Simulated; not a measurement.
The input:

```yaml
crystal:
  lattice:
    - [4.9165578074, 0.0, 0.0]
    - [-2.4582789037, 4.2578639604, 0.0]
    - [0.0, 0.0, 5.4316252501]
  atoms:
    - { symbol: Si, position: [0.46879823, 0.0, 0.6666666667] }
    - { symbol: Si, position: [0.53120177, 0.53120177, 0.0] }
    - { symbol: Si, position: [0.0, 0.46879823, 0.3333333333] }
    - { symbol: O, position: [0.73143979, 0.14453836, 0.4521804] }
    - { symbol: O, position: [0.85546164, 0.58690143, 0.1188470667] }
    - { symbol: O, position: [0.41309857, 0.26856021, 0.7855137333] }
    - { symbol: O, position: [0.26856021, 0.41309857, 0.2144862667] }
    - { symbol: O, position: [0.58690143, 0.85546164, 0.8811529333] }
    - { symbol: O, position: [0.14453836, 0.73143979, 0.5478196] }
hamiltonian:
  xc: r2scan
  pseudopotentials: { kind: paw }
kpoints:
  mp_grid: { grid: [6, 6, 5] }
  band_path:
    path:
      - [[0.0, 0.0, 0.0], [0.5, 0.0, 0.0], [0.3333333333, 0.3333333333, 0.0], [0.0, 0.0, 0.0], [0.0, 0.0, 0.5], [0.5, 0.0, 0.5], [0.3333333333, 0.3333333333, 0.5], [0.0, 0.0, 0.5]]
      - [[0.5, 0.0, 0.5], [0.5, 0.0, 0.0]]
      - [[0.3333333333, 0.3333333333, 0.0], [0.3333333333, 0.3333333333, 0.5]]
    npoints: 10
scf:
  occupations: { method: fermi_dirac, width: 0.05 }
  n_extra_bands: 22
output:
  forces: true
  stress: true
  eigenvalues: true
  fatbands: false
  write_density: true
  write_potential: true
  elf: true
  volumetric_format: npy
```

System: SiO2, space group P3_221, 9 atoms in the cell.

Computed with an electronic-structure code: r2SCAN, built-in PAW, no spin polarisation, no spin-orbit coupling, 6×6×5 k mesh, 500 eV cutoff.

What will the band structure and density of states look like? The path is Γ–M–K–Γ–A–L–H–A|L–M|K–H.

An insulator. The gap along this path is 6.60 eV and indirect, from the valence-band top at K to the conduction-band bottom at Γ; the smallest direct gap is 6.88 eV, between Γ and A. At M the top valence band lies only 0.03 eV lower. The top valence level at K is a single band, not degenerate (spin aside). The top valence band spans 0.6 eV and the lowest conduction band 3.3 eV. The direct gaps are 10.51 eV at H, 9.64 eV at K and 9.97 eV at L.

The PAW data sets were made with another functional. LDA, GGA and most meta-GGA functionals understate gaps.

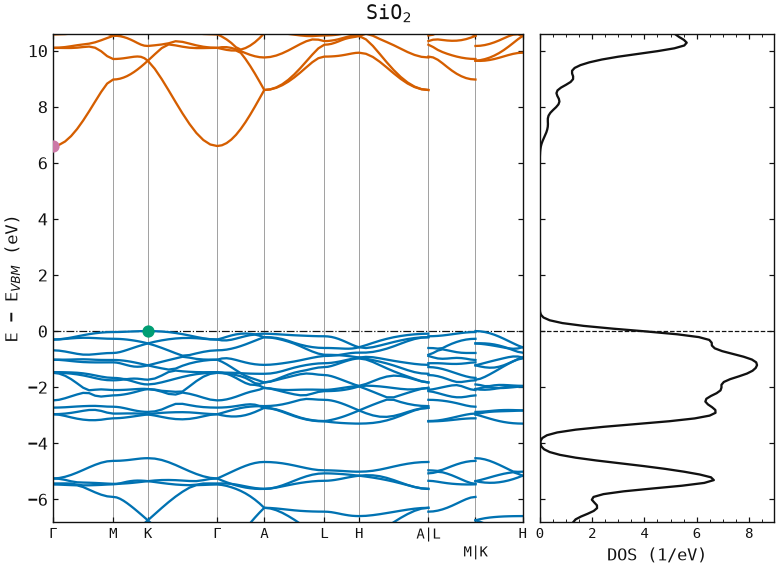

Band structure and density of states. Energies are counted from the top of the valence band. The DOS curve is built from the levels of the k mesh with Gaussians 0.55 eV wide, which also blur the band edges; ripples of that width can come from the mesh.

Time and hardware: the r2SCAN band structure behind this (9 atoms in its input) took 23 s of wall time on 4 threads of Arm Neoverse V1, with a peak memory of 0.79 GiB. Launch command: `dft run input.yaml --threads 4 --pin off --max-ram 11264MiB --backend cpu --events-out ev --progress --plain --runs-dir out`. The host was shared, and the program was a development build.
